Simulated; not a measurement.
**Single-point calculation, with input and output: NbN**

System: NbN (Fm-3m, 2 atoms in the cell).
Method: DFT, r2SCAN, plane waves, PAW.

The structure derives from an entry of the Crystallography Open Database. The run did not end well. Figures and captions count atoms from 1; the log counts them from 0 in places.

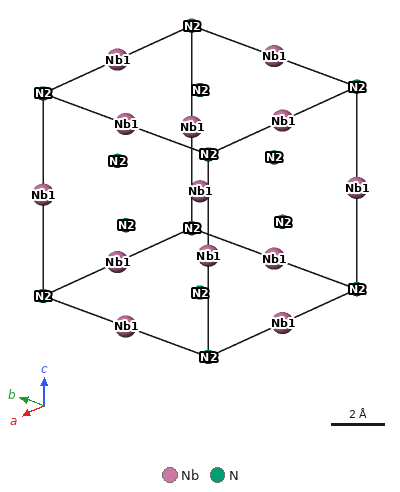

**Figure 1.** The structure (ball-and-stick view of the cell 4 times as large as that of the calculation, set on its symmetry axes, seen at an oblique angle; atoms are numbered from 1 in the order of the input).

### Input file
```yaml
crystal:
  lattice:
    - [0.0, 4.22811932, 4.22811932]
    - [4.22811932, 0.0, 4.22811932]
    - [4.22811932, 4.22811932, 0.0]
  atoms:
    - { symbol: Nb, position: [0.5, 0.5, 0.5] }
    - { symbol: "N", position: [0.0, 0.0, 0.0] }
basis:
  ecutwfc: 500
kpoints:
  mp_grid: { grid: [16, 16, 16] }
hamiltonian:
  xc: r2scan
scf:
  occupations: { method: gaussian, width: 0.1 }
  max_iter: 100
output:
  forces: true
  eigenvalues: true
  stress: true
```

Machine: 1 thread of an x86-64 CPU, shared host.

Run as:
```bash
dft run input.yaml --threads 1 --pin off --max-ram 1331MiB --backend cpu --events-out ev --progress --plain --runs-dir out
```

### Log
```
Engine: dft, x86_64-unknown-linux-gnu
Pseudopotentials: kind: paw
Pseudopotential: Nb, paw, valence charge 13, recommended cutoff 500 eV (meta_gga), Nb.paw
Pseudopotential: N, paw, valence charge 5, recommended cutoff 500 eV (meta_gga), N.paw
Functional definition: r2SCAN
  parameter k0 = 0.174
  parameter k1 = 0.065
  parameter a1 = 4.9479
  exchange = r2scan_x(k0 = k0, k1 = k1, a1 = a1)
  correlation = r2scan_c
Crystal: 2 atoms, lattice volume = 151.172 Å³
Basis set: ecut = 500 eV, 3839 PW (Γ), exchange–correlation on 180×180×180 points (64 copies of the dense FFT grid, shifted against one another)
Bands: 13, of which v1, the nominal top of the filled ones, is band 9 counted from 1 (8 counted from 0)
Symmetry: 48 space group operations
Space group: Fm-3m (ITA 225), of the structure as read, at distance tolerance 5.3e-5 Å
k-points: 145 of 4096
Non-local potential: Nb, projectors of the file, l = 0: 3, l = 1: 2, l = 2: 2, l = 3: 1
Non-local potential: N, projectors of the file, l = 0: 2, l = 1: 2, l = 2: 1
PAW form: soft (Blöchl's): semilocal exchange-correlation on the pseudo side does not see the compensation charge
PAW frozen core: Nb, regenerated for the run's functional (the file was generated under x = pbe(κ = 0.804, μ = 0.2195149727645171), c = pbe(β = 0.06672455060314922))
PAW frozen core: N, regenerated for the run's functional (the file was generated under x = pbe(κ = 0.804, μ = 0.2195149727645171), c = pbe(β = 0.06672455060314922))
PAW one-centre angular grid: Nb, 590 points (default); XC on 160 Gauss nodes
PAW one-centre angular grid: N, 302 points (default); XC on 160 Gauss nodes
Initial density: superposition of atomic densities (neutral atoms: chi_scale 0, normalization atom), corrected by the library's trained network
Initial wavefunctions: pseudopotential atomic-orbital guess
Functional: x = r2scan, c = r2scan; τ floored in thin density (d = 2e-4 eV/Å³)
SCF iter   1: F=—  HF=-4933.030114 eV  |F-HF|=—  |Δ(HF+E_count)|=         —  Δρ=5.70e-2  dr2=1.44e1  dr2_τ=6.04e-1  ethr=1.77e-3  ⟨swp⟩=4.9  Hψ=18683  notcnv=0
automatic band count: the SCF goes on with 17 bands, as 13 were too few: the levels above may hold too much charge
preconditioner: auto → LDOS  [metal: Δε(μ)=0.004 eV  Ē_g=2.245 eV  σ=0.100 eV  W_gap=0.02  n_scr=14 (ndim 8)  ℏωp=8.5 eV  f_vac=0.202  D(μ)=25.96/eV (n_scr^D=458)  β→1.0]
SCF iter   2: F=—  HF=-4933.651519 eV  |F-HF|=—  |Δ(HF+E_count)|=   6.21e-1  Δρ=1.18e-1  dr2=5.99e1  dr2_τ=4.62e0  ethr=1.77e-3  ⟨swp⟩=3.0  Hψ=5941  notcnv=0  recentre
SCF iter   3: F=—  HF=-4932.809013 eV  |F-HF|=—  |Δ(HF+E_count)|=   8.43e-1  Δρ=4.26e-2  dr2=8.30e0  dr2_τ=6.94e-2  ethr=1.77e-3  ⟨swp⟩=2.0  Hψ=4356  notcnv=0
SCF iter   4: F=—  HF=-4932.634755 eV  |F-HF|=—  |Δ(HF+E_count)|=   1.74e-1  Δρ=4.09e-3  dr2=5.13e-2  dr2_τ=7.53e-4  ethr=1.77e-3  ⟨swp⟩=2.0  Hψ=4228  notcnv=0  defer=34
SCF iter   5: F=—  HF=-4932.629801 eV  |F-HF|=—  |Δ(HF+E_count)|=   4.95e-3  Δρ=1.97e-3  dr2=1.99e-2  dr2_τ=4.59e-4  ethr=2.85e-4  ⟨swp⟩=2.0  Hψ=2823  notcnv=0  defer=65
SCF iter   6: F=—  HF=-4932.630493 eV  |F-HF|=—  |Δ(HF+E_count)|=   6.92e-4  Δρ=4.34e-3  dr2=7.58e-2  dr2_τ=3.02e-3  ethr=1.11e-4  ⟨swp⟩=1.0  Hψ=2436  notcnv=0  defer=65  recentre
SCF iter   7: F=—  HF=-4932.630005 eV  |F-HF|=—  |Δ(HF+E_count)|=   4.88e-4  Δρ=2.13e-3  dr2=2.32e-2  dr2_τ=4.84e-4  ethr=1.11e-4  ⟨swp⟩=1.0  Hψ=2398  notcnv=0  defer=65
SCF iter   8: F=—  HF=-4932.629726 eV  |F-HF|=—  |Δ(HF+E_count)|=   2.79e-4  Δρ=4.87e-4  dr2=1.13e-3  dr2_τ=3.13e-6  ethr=1.11e-4  ⟨swp⟩=1.0  Hψ=2398  notcnv=0  defer=65
SCF iter   9: F=—  HF=-4932.629722 eV  |F-HF|=—  |Δ(HF+E_count)|=   3.67e-6  Δρ=2.04e-4  dr2=1.62e-4  dr2_τ=3.32e-6  ethr=6.26e-6  ⟨swp⟩=1.0  Hψ=2398  notcnv=0  defer=65
SCF iter  10: F=—  HF=-4932.629729 eV  |F-HF|=—  |Δ(HF+E_count)|=   7.13e-6  Δρ=4.44e-4  dr2=8.50e-4  dr2_τ=3.17e-5  ethr=8.99e-7  ⟨swp⟩=1.0  Hψ=2398  notcnv=0  defer=65  recentre
SCF iter  11: F=—  HF=-4932.629719 eV  |F-HF|=—  |Δ(HF+E_count)|=   1.08e-5  Δρ=5.61e-4  dr2=1.28e-3  dr2_τ=5.03e-5  ethr=8.99e-7  ⟨swp⟩=1.0  Hψ=2398  notcnv=0  defer=65
SCF iter  12: F=—  HF=-4932.629718 eV  |F-HF|=—  |Δ(HF+E_count)|=   6.22e-7  Δρ=2.71e-5  dr2=2.54e-6  dr2_τ=5.78e-8  ethr=8.99e-7  ⟨swp⟩=1.0  Hψ=2398  notcnv=0  defer=65
SCF iter  13: F=—  HF=-4932.629767 eV  |F-HF|=—  |Δ(HF+E_count)|=   4.90e-5  Δρ=2.39e-6  dr2=2.49e-8  dr2_τ=1.50e-9  ethr=5.56e-10  ⟨swp⟩=5.8  Hψ=9443  notcnv=0
```

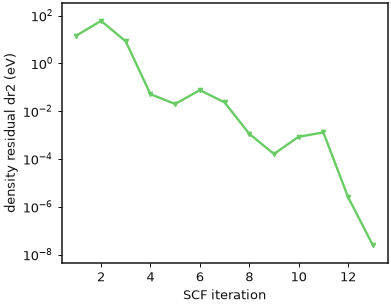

**Figure 2.** Convergence of the self-consistent field: density residual dr2 against the SCF iteration. The run ended after 13 iterations.

### Outcome

| quantity | value |
| --- | --- |
| outcome | stopped at the time limit |
| space group (tolerance 0.01 Å) | Fm-3m (225) |
| wall time | 76 s |
| peak memory | 0.93 GiB |

### What went wrong

This input holds a deliberate fault: a lattice typed in bohr (`crystal.lattice`). Numbers in bohr are read as ångström, so the cell is 1.89 times too large and the atoms hardly bond. The run was cut off by its time limit, so the output is incomplete.
